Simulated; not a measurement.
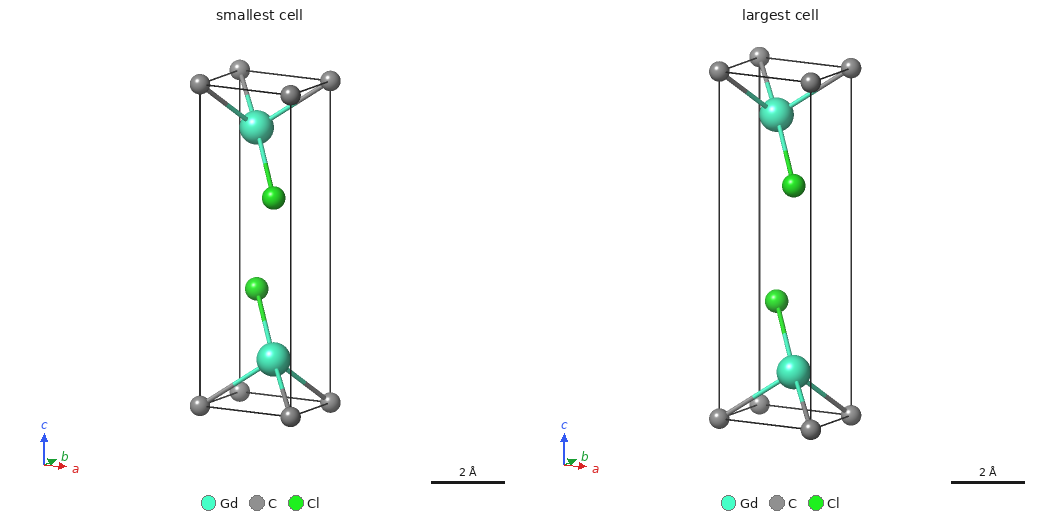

Gd2CCl2, space group P-3m1 (No. 164), relaxed (cell and atoms, zero pressure) with four choices of dispersion term on top of PBEsol; the smallest and the largest of the relaxed conventional cells are drawn to one scale (sticks follow a distance rule). The start was a structure as deposited in the Crystallography Open Database.

Alike in all runs: unnamed code; functional PBEsol; potentials built-in PAW; cutoff 420 eV; k mesh 8 × 8 × 3 on the run's cell of 5 atoms; occupations fermi-dirac, width 0.05 eV; collinear spin, ferromagnetic start; no spin-orbit coupling.

```tsv
level	volume (Å³/atom)	a (Å)	c (Å)	gap (eV)
D3(BJ)-ATM	21.09	3.687	8.960	0.23
none	?	?	?	?
D3(BJ)	20.93	3.682	8.914	0.22
D4	21.64	3.701	9.120	0.29
```

> What does none give?

Volume 23.06 Å³/atom; a 3.720 Å; c 9.622 Å; gap 0.37 eV. That is the largest volume of all.

> Order the levels by the relaxed volume, smallest first.

D3(BJ) (20.93 Å³/atom), D3(BJ)-ATM (21.09 Å³/atom), D4 (21.64 Å³/atom), none (23.06 Å³/atom). Rows within a few tenths of a per cent can't be told apart.

Gaps are the least found on the k-mesh, which misses some points of high symmetry; where the band edges lie there, the true gap is smaller, at times by an eV.

Caveat: semilocal functionals without U treat localised f shells poorly, and where the shell is open runs can settle in different occupations; the plane-wave basis is chosen anew once the cell has moved, so the energies of steps on either side of that aren't comparable; semilocal functionals give gaps below the measured ones; gaps of a few tenths of an eV or less are fragile: at this level of theory the bands may already be inverted off the mesh, while measured gaps, where the compound is known, are often wider than semilocal functionals give.

Run times: 4 timed runs behind this (inputs of 5 atoms) took 66 to 76 s of wall time each, on 2 threads of Arm Neoverse V2. Among them: PBEsol+D4 cell relaxation, 66 s; PBEsol+D3(BJ) cell relaxation, 75 s; PBEsol cell relaxation, 76 s. Launch command: `dft run input.yaml --threads 2 --pin off --max-ram 5632MiB --backend cpu --events-out ev --progress --plain --runs-dir out`. The times give a sense of scale, and aren't a controlled comparison. The hosts were shared, and the program was a development build.
